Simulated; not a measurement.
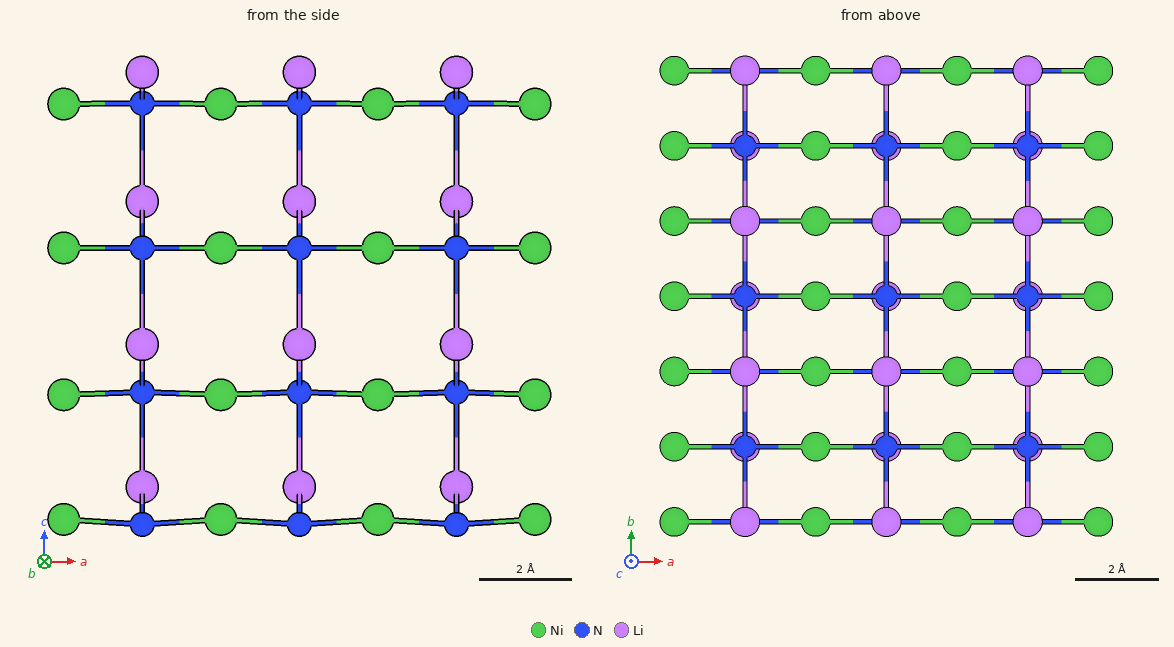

A ball-and-stick picture of a periodic slab, seen from the side and from above. The surface normal points up in side views; the vacuum is left out. 3×3 cells are drawn in the plane, with atoms at the edges repeated.

The cell holds 4 Li, 4 Ni, 4 N. The slab was cut from bulk LiNiN (P-6m2).

### What do the upper and lower surfaces expose?

The top face ends in Li, the bottom face in N and Ni. The faces differ, so the slab can carry a dipole.

### What is the thickness of the slab?

About 10 Å from the lowest to the highest atom.

### Give the sequence of planes from the top.

Eight planes: Li / NiN / Li / NiN / Li / NiN / Li / NiN.

### What is the orientation of the surface?

(1 0 0).

All computed values are from the program, DFT PBE, scalar-relativistic, plane waves, PAW. Settings: plane waves up to 420 eV, k-point mesh 10×10×1, Gaussian smearing of 0.1 eV, no spin polarisation (a spin-restricted run, not always the ground state).

### How much energy takes an electron from the Fermi level to the vacuum on each side?

3.37 eV at the top and 5.86 eV at the bottom.

Source of the structure: a structure based on an entry of the Crystallography Open Database, from which, or from its relaxed cell, a slab was cut. The atoms were relaxed in a fixed cell with DFT PBE, scalar-relativistic, plane waves, PAW.

Time and hardware: the PBE relaxation behind this (12 atoms in its input) took 29 min of wall time on one thread (processor not recorded). The program was a development build.
